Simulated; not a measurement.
# Ni3Te2: one candidate structure

Aim: relax Ni3Te2 from this start, structure listed in a database for this formula (P2_1/m, No. 11), and see where it ends.

Method: DFT PBE, scalar-relativistic, plane waves, PAW.

### 1 The structure to begin with

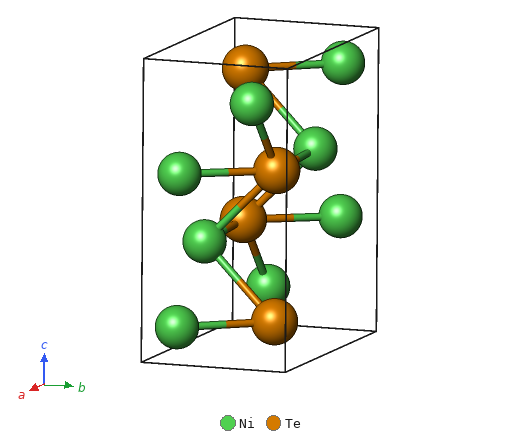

Start, viewed slightly off an axis; nickel green, tellurium orange.

As a file:

```
Ni Te
1.0
     6.06990    0.00000    0.00000
     0.00000    3.78637    0.00000
    -0.15611    0.00000    7.52405
Ni Te
6 4
Direct
  0.29037 0.75000 0.63267
  0.70963 0.25000 0.36733
  0.00808 0.75000 0.37233
  0.99192 0.25000 0.62767
  0.99352 0.75000 0.87510
  0.00648 0.25000 0.12490
  0.72529 0.75000 0.12146
  0.27471 0.25000 0.87854
  0.71466 0.75000 0.61796
  0.28534 0.25000 0.38204
```

### 2 Quick check of gap, pressure and forces

Input file input.yaml:

```yaml
crystal:
  lattice:
    - [6.0698988096, 0.0, 0.0]
    - [0.0, 3.78637139, 0.0]
    - [-0.1561107266, 0.0, 7.52404507]
  atoms:
    - { symbol: Ni, position: [0.29036783, 0.75, 0.6326707], spin: 2.0 }
    - { symbol: Ni, position: [0.70963217, 0.25, 0.3673293], spin: 2.0 }
    - { symbol: Ni, position: [0.00808377, 0.75, 0.37233249], spin: 2.0 }
    - { symbol: Ni, position: [0.99191623, 0.25, 0.62766751], spin: 2.0 }
    - { symbol: Ni, position: [0.99351559, 0.75, 0.87510406], spin: 2.0 }
    - { symbol: Ni, position: [0.00648441, 0.25, 0.12489594], spin: 2.0 }
    - { symbol: Te, position: [0.72528628, 0.75, 0.12146284] }
    - { symbol: Te, position: [0.27471372, 0.25, 0.87853716] }
    - { symbol: Te, position: [0.71466024, 0.75, 0.61796361] }
    - { symbol: Te, position: [0.28533976, 0.25, 0.38203639] }
basis:
  ecutwfc: 420
kpoints:
  mp_grid: { grid: [4, 6, 4] }
hamiltonian:
  xc: pbe
scf:
  occupations: { method: gaussian, width: 0.1 }
  lower_state_search: "off"
output:
  forces: true
  stress: true
  eigenvalues: true
  populations: true
magnetization:
  spin_polarized: true
```

Command:

```bash
> dft run input.yaml --threads 4 --pin off --max-ram 10240MiB --backend cpu --events-out ev --progress --plain --runs-dir out
```

The program printed (excerpt; [...] marks lines left out):

```text
Warning: RAYON_NUM_THREADS=4 ignored (pool sized by the plan → 4); use --threads N
[...]
Pseudopotentials: kind: paw
Pseudopotential: Ni, paw, valence charge 18, recommended cutoff 420 eV (normal), Ni.paw
Pseudopotential: Te, paw, valence charge 16, recommended cutoff 420 eV (normal), Te.paw
Functional definition: PBE
[...]
Crystal: 10 atoms, lattice volume = 172.924 Å³
Basis set: ecut = 420 eV, 3377 PW (Γ), exchange–correlation on 90×54×108 points (8 copies of the dense FFT grid, shifted against one another)
Bands: 111, of which v1, the nominal top of the filled ones, is band 86 counted from 1 (85 counted from 0)
Symmetry: 4 space group operations
Space group: P21/m (ITA 11), of the structure as read, at distance tolerance 5.6e-5 Å
Magnetic group: BNS 11.50 (UNI 57), of the structure as read, at distance tolerance 5.6e-5 Å
k-points: 40 of 96
[...]
Starting moments: Σ|m| = 12 μB on 6 of 10 sites
[...]
SCF iter   1: F=—  HF=-62964.581558 eV  |F-HF|=—  |Δ(HF+E_count)|=         —  Δρ=2.27e-1 (↑5.92e-2 ↓2.27e-1)  dr2=6.26e1  dr2_m=3.11e1  M=1.775 μB ∫|m|=2.383 μB  β_m=0.30  ethr=3.10e-3  ⟨swp⟩=5.7  Hψ=32808  notcnv=0  defer=210
[...]
spin=Collinear: Kerker preconditioning applied to the charge; magnetization (m = ρ↑ − ρ↓) channel mixes plain (no charge-response kernel on spin).
[...]
spin-set hold released at iteration 2 (the charge has settled, or the pull on large starting moments outlasts its swing): the magnetisation degrees of freedom join the quasi-Newton model from the next iteration; the mixer history was flushed
[...]
WARN: the starting moments were not kept: the SCF closed with an absolute magnetisation of 4.3e-5 μB, where they sum to 12 μB in size (6 sites). That is at most 0.1 of that sum. Measured as dr2_m measures the in/out step, that magnetisation stands 8.6e-10 eV from none, at or under the [...]
SCF converged after 22 iterations
Magnetization: 0.0000 μB (86.0000 up, 86.0000 down)
Absolute magnetization: 0.0000 μB (∫|ρ↑−ρ↓|, with the PAW one-centre terms)
Spin contamination: 0.0000 ħ² per cell (⟨S²⟩ above its minimum at these occupations)
[...]
Free energy (F): -62959.741795 eV
[...]
E sigma→0 (E₀):  -62959.717487 eV
Entropy (-TS):   -0.048616 eV (-4.862 meV/atom)
Fermi energy:    14.636476 eV
[...]
--- Forces (eV/Å), atoms counted from 1 ---
  atom   1  Ni     0.01654126    -0.00000000     0.02624612
  atom   2  Ni    -0.01654126     0.00000000    -0.02624612
  atom   3  Ni     0.03052077    -0.00000000    -0.03307924
  atom   4  Ni    -0.03052077     0.00000000     0.03307924
  atom   5  Ni    -0.04770386     0.00000000     0.04021591
  atom   6  Ni     0.04770386    -0.00000000    -0.04021591
  atom   7  Te    -0.40258970    -0.00000000    -0.11131050
  atom   8  Te     0.40258970     0.00000000     0.11131050
[...]
--- Stress (GPa, compression-positive) ---
        3.493804      -0.000000      -0.124039
       -0.000000       3.244596       0.000000
       -0.124039       0.000000       3.177106
  P = ⅓ Tr σ = 3.3052 GPa (33.052 kbar)
--- Band table (eV; the first three rows and the last of 80) ---
[...]
--- Löwdin populations: 10 sites ---
  site symbol       q [e]    m [muB]
     0     Ni     17.6953     0.0000
     1     Ni     17.6953     0.0000
     2     Ni     17.6739     0.0000
     3     Ni     17.6739     0.0000
     4     Ni     17.6614     0.0000
     5     Ni     17.6614     0.0000
     6     Te     16.0683     0.0000
     7     Te     16.0683     0.0000
     8     Te     16.0386     0.0000
     9     Te     16.0386     0.0000
  spilling = 0.010029 (of n_electrons = 172.000000)
```

It took 63 s on 4 threads of Arm Neoverse V1, shared host; peak memory 1.4 GiB.

Per atom:

| atom | Löwdin electrons |
| --- | --- |
| Ni1 | 17.70 |
| Ni2 | 17.70 |
| Ni3 | 17.67 |
| Ni4 | 17.67 |
| Ni5 | 17.66 |
| Ni6 | 17.66 |
| Te7 | 16.07 |
| Te8 | 16.07 |
| Te9 | 16.04 |
| Te10 | 16.04 |

The Löwdin counts miss 1.73 of the 172 electrons, which the atomic orbitals do not span, so they are no charges.

The probe gives pressure 3.3 GPa, largest force 0.42 eV/Å, gap on this mesh none (metal). With stress or forces this large, a rough relaxation on a coarse mesh goes ahead of the careful one.

### 3 Rough relaxation on the coarse mesh

Input file input.yaml:

```yaml
crystal:
  lattice:
    - [6.0698988096, 0.0, 0.0]
    - [0.0, 3.78637139, 0.0]
    - [-0.1561107266, 0.0, 7.52404507]
  atoms:
    - { symbol: Ni, position: [0.29036783, 0.75, 0.6326707] }
    - { symbol: Ni, position: [0.70963217, 0.25, 0.3673293] }
    - { symbol: Ni, position: [0.00808377, 0.75, 0.37233249] }
    - { symbol: Ni, position: [0.99191623, 0.25, 0.62766751] }
    - { symbol: Ni, position: [0.99351559, 0.75, 0.87510406] }
    - { symbol: Ni, position: [0.00648441, 0.25, 0.12489594] }
    - { symbol: Te, position: [0.72528628, 0.75, 0.12146284] }
    - { symbol: Te, position: [0.27471372, 0.25, 0.87853716] }
    - { symbol: Te, position: [0.71466024, 0.75, 0.61796361] }
    - { symbol: Te, position: [0.28533976, 0.25, 0.38203639] }
basis:
  ecutwfc: 420
kpoints:
  mp_grid: { grid: [4, 4, 2] }
hamiltonian:
  xc: pbe
scf:
  occupations: { method: gaussian, width: 0.1 }
  lower_state_search: "off"
output:
  forces: true
  stress: true
  eigenvalues: true
relax:
  adjacent_minimum: "off"
  f_tol: 0.04
  max_steps: 70
  cell: { stress_tol: 0.4 }
```

Command:

```bash
> dft run input.yaml --threads 4 --pin off --max-ram 10240MiB --backend cpu --events-out ev --progress --plain --runs-dir out
```

The program printed:

```text
Warning: RAYON_NUM_THREADS=4 ignored (pool sized by the plan → 4); use --threads N
Engine: dft, aarch64-unknown-linux-gnu
[... 4 set-up lines as earlier in the session ...]
  parameter kappa = 0.804
  parameter beta = 0.06672455060314922
  exchange = pbe_x(kappa = kappa, mu = beta*pi^2/3)
  correlation = pbe_c(beta = beta)
Crystal: 10 atoms, lattice volume = 172.924 Å³
Basis set: ecut = 420 eV, 3377 PW (Γ), exchange–correlation on 90×54×108 points (8 copies of the dense FFT grid, shifted against one another)
Bands: 104, of which v1, the nominal top of the filled ones, is band 86 counted from 1 (85 counted from 0)
[... 2 set-up lines as earlier in the session ...]
k-points: 18 of 32
Non-local potential: Ni, projectors of the file, l = 0: 3, l = 1: 2, l = 2: 3, l = 3: 1
Non-local potential: Te, projectors of the file, l = 0: 2, l = 1: 2, l = 2: 2, l = 3: 2
PAW form: soft (Blöchl's): semilocal exchange-correlation on the pseudo side does not see the compensation charge
PAW one-centre angular grid: Ni, 590 points (default); XC on 64 Gauss nodes
PAW one-centre angular grid: Te, 590 points (default); XC on 64 Gauss nodes
Initial density: superposition of atomic densities (neutral atoms: chi_scale 0, normalization atom), corrected by the library's trained network
Initial wavefunctions: pseudopotential atomic-orbital guess
Functional: x = pbe(κ = 0.804, μ = 0.2195149727645171), c = pbe(β = 0.06672455060314922)
SCF iter   1: F=—  HF=-62959.760015 eV  |F-HF|=—  |Δ(HF+E_count)|=         —  Δρ=9.10e-3  dr2=1.62e-1  ethr=1.77e-3  ⟨swp⟩=5.0  Hψ=6514  notcnv=0  defer=53
preconditioner: auto → LDOS  [metal: Δε(μ)=0.012 eV  Ē_g=8.019 eV  σ=0.100 eV  W_gap=0.07  n_scr=62 (ndim 8)  ℏωp=25.9 eV  f_vac=0.048  D(μ)=10.01/eV (n_scr^D=100)  β→1.0]
SCF iter   2: F=—  HF=-62959.751990 eV  |F-HF|=—  |Δ(HF+E_count)|=   8.02e-3  Δρ=3.14e-3  dr2=1.04e-2  ethr=9.43e-5  ⟨swp⟩=1.3  Hψ=2166  notcnv=0  defer=102
SCF iter   3: F=—  HF=-62959.753452 eV  |F-HF|=—  |Δ(HF+E_count)|=   1.46e-3  Δρ=4.15e-3  dr2=1.92e-2  ethr=6.02e-6  ⟨swp⟩=2.0  Hψ=3315  notcnv=0  defer=102
SCF iter   4: F=—  HF=-62959.750866 eV  |F-HF|=—  |Δ(HF+E_count)|=   2.59e-3  Δρ=1.07e-3  dr2=1.17e-3  ethr=6.02e-6  ⟨swp⟩=2.0  Hψ=3181  notcnv=0  defer=102
SCF iter   5: F=—  HF=-62959.750671 eV  |F-HF|=—  |Δ(HF+E_count)|=   1.94e-4  Δρ=2.95e-4  dr2=1.17e-4  ethr=6.83e-7  ⟨swp⟩=2.6  Hψ=3302  notcnv=0  defer=102
SCF iter   6: F=—  HF=-62959.750638 eV  |F-HF|=—  |Δ(HF+E_count)|=   3.27e-5  Δρ=1.62e-4  dr2=3.17e-5  ethr=6.83e-8  ⟨swp⟩=2.0  Hψ=2810  notcnv=0  defer=102
SCF iter   7: F=—  HF=-62959.750663 eV  |F-HF|=—  |Δ(HF+E_count)|=   2.49e-5  Δρ=5.23e-5  dr2=3.40e-6  ethr=1.84e-8  ⟨swp⟩=1.9  Hψ=1893  notcnv=0  defer=102
SCF iter   8: F=—  HF=-62959.750663 eV  |F-HF|=—  |Δ(HF+E_count)|=   1.73e-7  Δρ=2.30e-5  dr2=7.17e-7  ethr=1.98e-9  ⟨swp⟩=2.5  Hψ=2361  notcnv=0  defer=102
SCF iter   9: F=—  HF=-62959.750663 eV  |F-HF|=—  |Δ(HF+E_count)|=   2.10e-8  Δρ=9.61e-6  dr2=1.34e-7  ethr=4.17e-10  ⟨swp⟩=1.9  Hψ=1921  notcnv=0  defer=102
SCF iter  10: F=-62959.750663 eV  HF=-62959.750663 eV  |F-HF|=2.25e-8  |Δ(HF+E_count)|=   2.43e-9  Δρ=3.96e-6  dr2=2.56e-8  ethr=5.81e-11  ⟨swp⟩=9.1  Hψ=7717  notcnv=0
SCF 1 converged in 10 iterations: F = -62959.750663 eV  dr2 = 2.56e-8
relax step   1: F+E_penalty+E_count = -62959.75066310 eV  Δ(F+E_penalty+E_count) = +0.000e0 eV  max|allowed force component| = 4.239e-1 eV/Å  Δτ_max = 0.0000 Å  P = +3.428 GPa  Ω = 172.924 Å³  (10 SCF iters, dr2 threshold 1.00e-7 eV, accepted)
[... 15 lines left out ...]
relax step   2: F+E_penalty+E_count = -62959.81411922 eV  Δ(F+E_penalty+E_count) = -6.346e-2 eV  max|allowed force component| = 4.204e-2 eV/Å  Δτ_max = 0.0191 Å  P = +0.073 GPa  Ω = 177.301 Å³  energy of the carried Pulay correction = -1.274e-3 eV  (8 SCF iters, dr2 threshold 1.00e-6 eV, accepted)
[... 12 lines left out ...]
relax step   3: F+E_penalty+E_count = -62959.81663203 eV  Δ(F+E_penalty+E_count) = -2.513e-3 eV  max|allowed force component| = 1.400e-2 eV/Å  Δτ_max = 0.0043 Å  P = -0.038 GPa  Ω = 177.466 Å³  energy of the carried Pulay correction = -1.321e-3 eV  (7 SCF iters, dr2 threshold 7.32e-7 eV, accepted)
[... 11 lines left out ...]
relax step   4: F+E_penalty+E_count = -62959.81782476 eV  Δ(F+E_penalty+E_count) = -1.193e-3 eV  max|allowed force component| = 1.401e-2 eV/Å  Δτ_max = 0.0000 Å  P = -0.045 GPa  Ω = 177.466 Å³  stress off target by 1.84e-1 GPa  SCF on the basis re-selected at this cell (its energy is not comparable with the rows above)  (7 SCF iters)
basis re-selected at this cell: Δ(F+E_penalty+E_count) = -1.193e-3 eV, ΔP = -0.007 GPa vs the last step (what re-selecting the basis moved, of the pressure what is left beyond the Pulay correction that the steps carried, after the strain that the cell walked since its last selection, with what the two solves' SCF thresholds leave and, on support functions, any second-order correction that the steps lacked; it is no measure of the basis error at this ecutwfc). This SCF's stress stands 1.84e-1 GPa from its target on what of the cell is left free (relax.cell.stress_tol is 4.00e-1 GPa) and its largest allowed force component is 1.40e-2 eV/Å (relax.f_tol is 4.00e-2 eV/Å): within both
SCF converged after 7 iterations
Free energy (F): -62959.817825 eV
Harris-Foulkes:  -62959.817825 eV  (|F-HF|=1.89e-9)
Internal energy: -62959.767462 eV  (E = F + TS)
E sigma→0 (E₀):  -62959.792644 eV
Entropy (-TS):   -0.050362 eV (-5.036 meV/atom)
Fermi energy:    14.116041 eV
--- Per-component energies (eV) ---
  E_band       = -2877.105897
  E_kinetic    = 2434.059459
  E_local      = -33163.354968  (includes V_loc(G=0)·N_el)
  E_nonlocal   = 2613.440670
  E_hartree    = 15526.867612
  E_xc         = -1005.052755
  E_vxc        = -1071.964528  (∫ρ·V_xc dr)
  E_paw        = -28467.331308  (= ΣΔE_a)
  E_vpaw       = -4743.020925  (= ΣTr[D̂ρ^β])
  E_aug_tail   = 0.002420  (compensation charges beyond the density's cutoff)
  E_ewald      = -20898.398592
  E_smearing   = -0.050362  (= −TS)
  E_closure    = -0.000000  (closes the sum)
  Σ components = -62959.817825   (vs F -62959.817825, Δ=0.00e0)
--- Forces (eV/Å), atoms counted from 1 ---
  atom   1  Ni     0.00977907     0.00000000     0.01382365
  atom   2  Ni    -0.00977907     0.00000000    -0.01382365
  atom   3  Ni     0.01353142     0.00000000    -0.00005602
  atom   4  Ni    -0.01353142     0.00000000     0.00005602
  atom   5  Ni    -0.01400828     0.00000000     0.00607587
  atom   6  Ni     0.01400828     0.00000000    -0.00607587
  atom   7  Te    -0.00893972     0.00000000     0.01163961
  atom   8  Te     0.00893972     0.00000000    -0.01163961
  atom   9  Te     0.00324697     0.00000000    -0.00424210
  atom  10  Te    -0.00324697     0.00000000     0.00424210
  max |Σ_I F_I| component: 1.73e-18 eV/Å
--- Stress (GPa, compression-positive) ---
        0.166022       0.000000       0.008292
        0.000000      -0.116339       0.000000
        0.008292       0.000000      -0.184272
  P = ⅓ Tr σ = -0.0449 GPa (-0.449 kbar)
--- Band table (eV; the first three rows and the last of 18) ---
  k-point 0: bands = ["-88.8468", "-88.8427", "-88.8334", "-88.8295", "-88.8015", "-88.8010", "-49.3587", "-49.3571", "-49.3492", "-49.3453", "-49.2799", "-49.2739", "-49.2570", "-49.2565", "-49.2489", "-49.2351", "-49.2317", "-49.2282", "-49.2185", "-49.2067", "-49.1944", "-49.1719", "-49.1453", "-49.1450", "-23.5311", "-23.5293", "-23.5248", "-23.5245", "-23.5234", "-23.5219", "-23.5199", "-23.5174", "-23.5163", "-23.5154", "-23.3583", "-23.3570", "-23.3519", "-23.3506", "-23.3312", "-23.3290", "-23.3288", "-23.3268", "-23.3134", "-23.3129", "0.3681", "1.8738", "1.9803", "2.0290", "7.2018", "7.8772", "8.0648", "9.2719", "9.4695", "10.3683", "10.4233", "10.4321", "10.5342", "10.5546", "11.1779", "11.2996", "11.3288", "11.3875", "11.4093", "11.7630", "11.7665", "11.8219", "12.0491", "12.0529", "12.3607", "12.5916", "12.5948", "12.5970", "12.6237", "12.6301", "12.8247", "12.8440", "13.0560", "13.0943", "13.1076", "13.3119", "13.3402", "13.3503", "13.5208", "13.6533", "13.8305", "14.2587", "15.3698", "15.3753", "15.4272", "15.4792", "16.5960", "17.7254", "18.3985", "18.5744", "18.6597", "19.4989", "19.5103", "19.6131", "19.7457", "19.8660", "20.7358", "20.9725", "21.1128", "21.5236"]
[... 3 lines left out ...]
--- Relaxed structure (3 steps of the walk, 3 accepted, 1 SCFs on fresh bases) ---
  F+E_penalty+E_count = -62959.81782476 eV   max|allowed force component| = 1.401e-2 eV/Å   (the final SCF, on the basis selected at the relaxed cell)
  cell:  # Å, volume = 177.4660 Å³
    - [6.17311034041265, -3.470831557820169e-18, -0.015631235710464722]
    - [-2.165086720927635e-18, 3.8092177414695905, 2.5725268756356564e-18]
    - [-0.17814116783939907, 5.201233420798952e-18, 7.547469342895776]
  atoms:
    - { symbol: Ni, position: [0.28920935967740735, 0.7500000000000002, 0.6348030521170773] }
    - { symbol: Ni, position: [0.7107906403225926, 0.25000000000000006, 0.36519694788292273] }
    - { symbol: Ni, position: [0.008506178998308269, 0.7500000000000002, 0.3726749326423996] }
    - { symbol: Ni, position: [0.9914938210016917, 0.25000000000000006, 0.6273250673576005] }
    - { symbol: Ni, position: [0.9933169337275538, 0.7500000000000002, 0.8751262427254651] }
    - { symbol: Ni, position: [0.00668306627244633, 0.25000000000000006, 0.12487375727453494] }
    - { symbol: Te, position: [0.7240790257921973, 0.7500000000000002, 0.1203255661116491] }
    - { symbol: Te, position: [0.2759209742078029, 0.25000000000000006, 0.879674433888351] }
    - { symbol: Te, position: [0.7109699456324549, 0.7500000000000002, 0.6175469194999329] }
    - { symbol: Te, position: [0.2890300543675451, 0.25000000000000006, 0.3824530805000672] }
```

Run time: 31 s. Hardware: 4 threads of Arm Neoverse V1, shared host; peak memory 0.84 GiB.

Step by step:

| step | energy from step 1 (eV/cell) | largest force component (eV/Å) | pressure (GPa) | volume (Å³) |
| --- | --- | --- | --- | --- |
| 1 | 0.0000 | 0.4239 | 3.43 | 172.92 |
| 2 | -0.0635 | 0.0420 | 0.07 | 177.30 |
| 3 | -0.0660 | 0.0140 | -0.04 | 177.47 |
| 4 | -0.0672 | 0.0140 | -0.04 | 177.47 |

Step 1 is the start. Step 4 repeats the geometry before it on a plane-wave basis chosen anew for that cell, so its energy need not be comparable with the rows above.

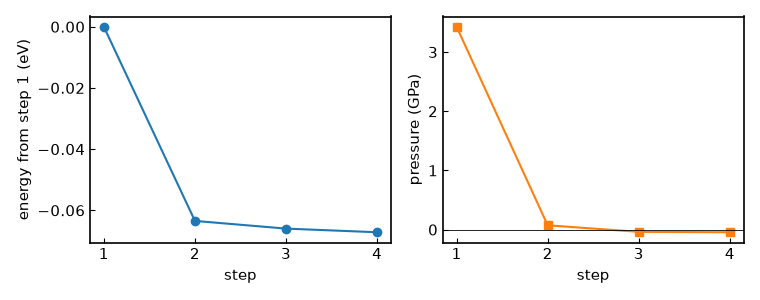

Energy and pressure along the relaxation.

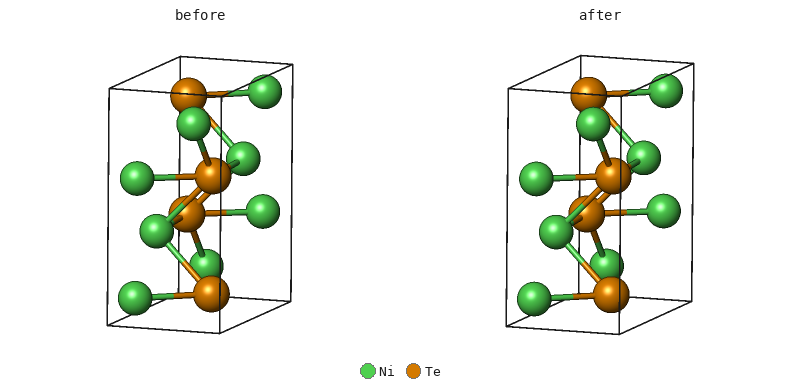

Before and after, at one scale.

|  | before | after | change |
| --- | --- | --- | --- |
| a (Å) | 6.070 | 6.173 | +1.7 % |
| b (Å) | 3.786 | 3.809 | +0.6 % |
| c (Å) | 7.526 | 7.550 | +0.3 % |
| β (°) | 91.19 | 91.50 | +0.3 % |
| volume (Å³/atom) | 17.29 | 17.75 | +2.6 % |
| shortest distance (Å) | 2.493 | 2.520 | +1.1 % |
| space group (0.01 Å) | P2_1/m | P2_1/m | same |

The run keeps the 4 symmetry operations of the start, so it could not have lowered the symmetry.

[end of part 1 of 2]
